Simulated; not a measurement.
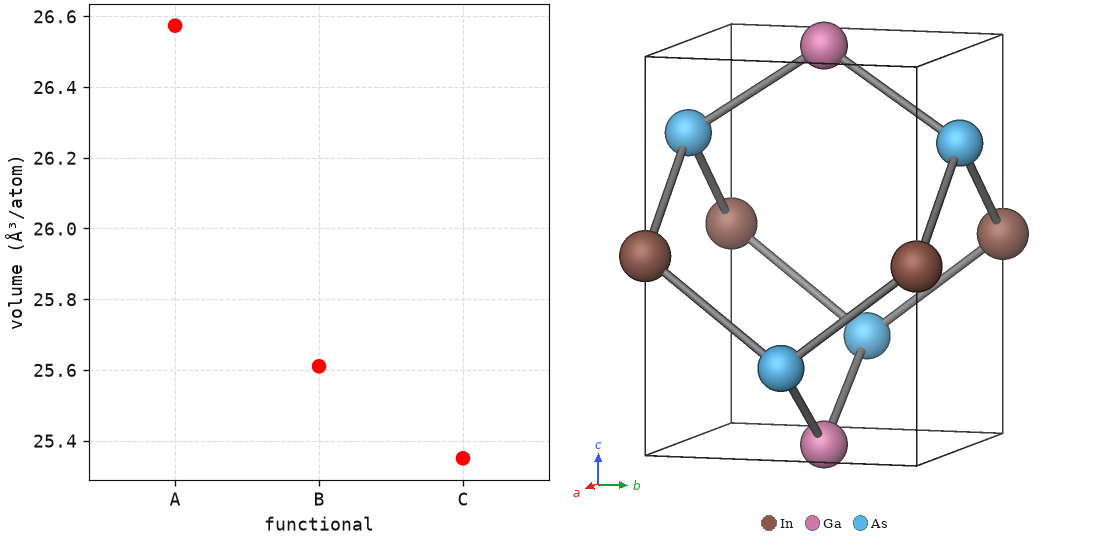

The picture above shows the volume by functional for InGaAs₂, space group P-4m2 (No. 115). The labels are replaced by letters. In alphabetical order the cases are: PBE; PBE+D3(BJ); PBEsol. The conventional cell is drawn beside the plot.

The cell holds 4 atoms.

Calculation: volume and cell lengths of one structure relaxed by several density functionals; plane waves with PAW datasets, Γ-centred k mesh. All runs: no spin polarisation.

- occupations: Gaussian
- smearing width: 0.1 eV

The space group named is that of the starting cell.

### Which letter stands for which functional?

A: PBE (26.6 Å³/atom); B: PBE+D3(BJ) (25.6 Å³/atom); C: PBEsol (25.3 Å³/atom).

Caveats: the gap is small or closes, and spin-orbit coupling could change it.

Run times: 3 of the runs behind this (inputs of 4 atoms) needed 51 to 80 s of wall time each, on one thread of AMD EPYC 9R45 (Zen 5) or Intel Xeon 6975P-C (Granite Rapids). The hosts were shared, and the program was a development build.
